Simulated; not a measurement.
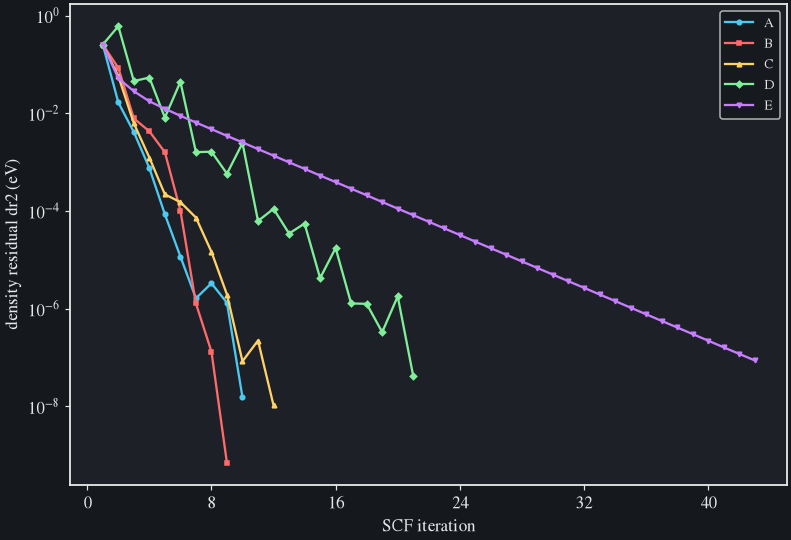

The same cell was run with different SCF settings; each curve is one run.
KMnF3 (Pm-3m, 5 atoms in the cell); DFT, LDA, PAW, plane waves, scalar-relativistic; cutoff 420 eV, 5×5×5 k-mesh, Fermi–Dirac smearing of 0.05 eV.
All start from atomic densities corrected by a trained network.

A: Broyden, beta 0.5, preconditioner kerker
B: default SCF settings
C: Broyden, beta 0.3, preconditioner kerker
D: Anderson, beta 0.8, history 2, no preconditioner
E: linear mixing, beta 0.7, Kerker

### How did each run end?

Run B converged in 9 iterations. Run A converged in 10 iterations. Run C converged in 12 iterations. Run D converged in 21 iterations. Run E converged in 43 iterations.

The converged runs agree in energy within 1 meV per atom.

Cost: 5 timed runs behind this (inputs of 5 atoms) took 1.9 to 5.1 s of wall time each (median 2.5 s), on 2 threads of Arm Neoverse N1. The hosts were shared, so the times are rough. The program was a development build.
